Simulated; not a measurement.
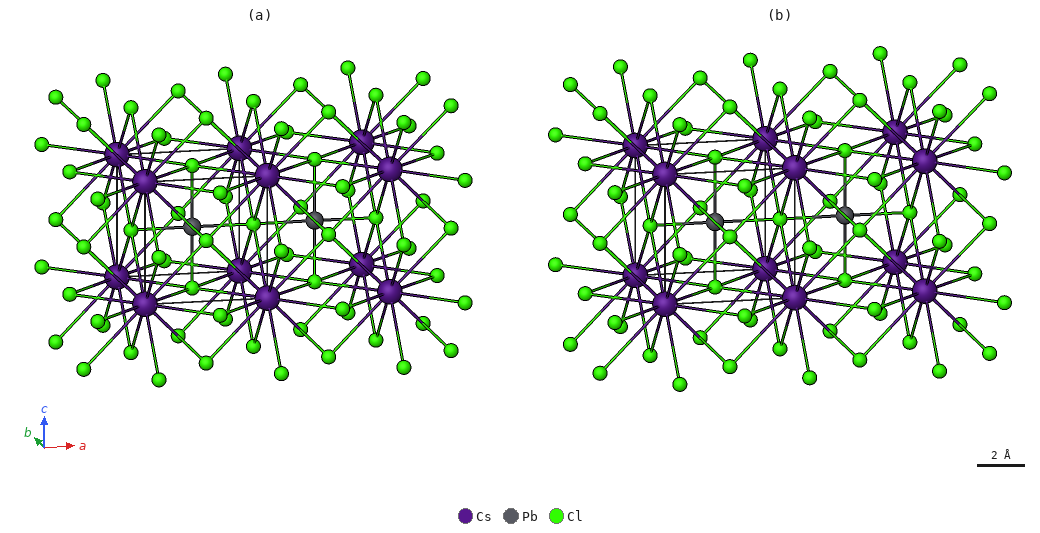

The structure of a crystal of CsPbCl3 (set up in P4mm) before (left) and after (right) a relaxation, at one scale.

A ball-and-stick model of the cell of the calculation, repeated 2 × 1 × 1 with one cell outlined, seen slightly off an axis.

The calculation used an electronic-structure code, DFT PBE, scalar-relativistic, plane waves, PAW.

Input
```yaml
crystal:
  lattice:
    - [5.406971079, 0.0, 0.0]
    - [0.0, 5.406971079, 0.0]
    - [0.0, 0.0, 5.4061453468]
  atoms:
    - { symbol: Cs, position: [0.0, 0.0, 0.0011111169] }
    - { symbol: Pb, position: [0.5, 0.5, 0.4974666069] }
    - { symbol: Cl, position: [0.5, 0.5, 0.9969833873] }
    - { symbol: Cl, position: [0.0, 0.5, 0.4952194445] }
    - { symbol: Cl, position: [0.5, 0.0, 0.4952194445] }
basis:
  ecutwfc: 420
kpoints:
  mp_grid: { grid: [6, 6, 6] }
hamiltonian:
  xc: pbe
scf:
  occupations: { method: gaussian, width: 0.02 }
output:
  forces: true
  stress: true
  eigenvalues: true
relax:
  adjacent_minimum: "off"
  f_tol: 0.01
  max_steps: 50
  cell: { stress_tol: 0.1 }
```

Launched with:
```bash
dft run input.yaml --threads 8 --pin off --max-ram 14336MiB --backend cpu --events-out ev --progress --plain --runs-dir out
```

Question: Describe what moved and what it gained.

Answer: After 3 accepted moves (4 points after the start) the energy has fallen by 0.473 eV per cell of the calculation. The largest force component goes from 0.014 to 0.00085 eV/Å. The pressure goes from 5.84 to 0.02 GPa. At 1 point the geometry stayed and the basis and grid were re-selected for the new cell (energy shift of 1.6 meV per cell of the calculation at most each time). No atom moves by more than 0.005 Å relative to the cell. The volume changes by +19.3 %, with a = b 5.407 → 5.734 Å (+6.0 %), c 5.406 → 5.734 Å (+6.1 %). Among the contacts that change: Cs1–Cl4 3.801 → 4.032 Å, Cs1–Cl4 (another image) 3.846 → 4.077 Å, Cs1–Cl3 3.823 → 4.054 Å, Pb2–Cl3 2.700 → 2.866 Å. The space group, which depends on the tolerance, stays P4mm (No. 99).

Run time: the PBE cell relaxation behind this (5 atoms in its input) took 12 s on 8 threads of Arm Neoverse V2, with a peak memory of 0.68 GiB. The host was shared with other jobs. The program was a development build.
